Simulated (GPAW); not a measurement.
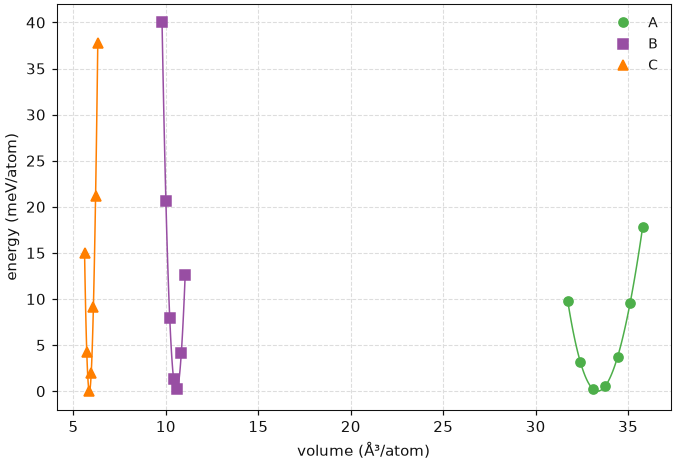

Plotted: energy against volume, with one curve for each compound, for AlN, BN and MgTe (all in space group F-43m (No. 216)). The labels are replaced by letters.

Method: PAW DFT in plane waves, on a grid or in atomic orbitals, no spin polarisation; energies at scaled volumes of the given cell, shape and fractions fixed, counted from the fit's minimum, third-order Birch-Murnaghan fit (GPAW 26.7.0). Level: PBEsol.

- occupations: Fermi–Dirac
- smearing width: 0.05 eV
- potentials: PAW data sets made by gpaw setup for the functional
- wave cutoff: 800 eV

Which letter stands for which compound?

A: MgTe; B: AlN; C: BN.

Cost: 3 timed runs behind this (PBEsol equation of state; inputs of 2 atoms) took 48 to 84 s of wall time each, on one thread of AMD EPYC 9R45 (Zen 5) or Arm Neoverse V2. The hosts were shared, so the times are rough.
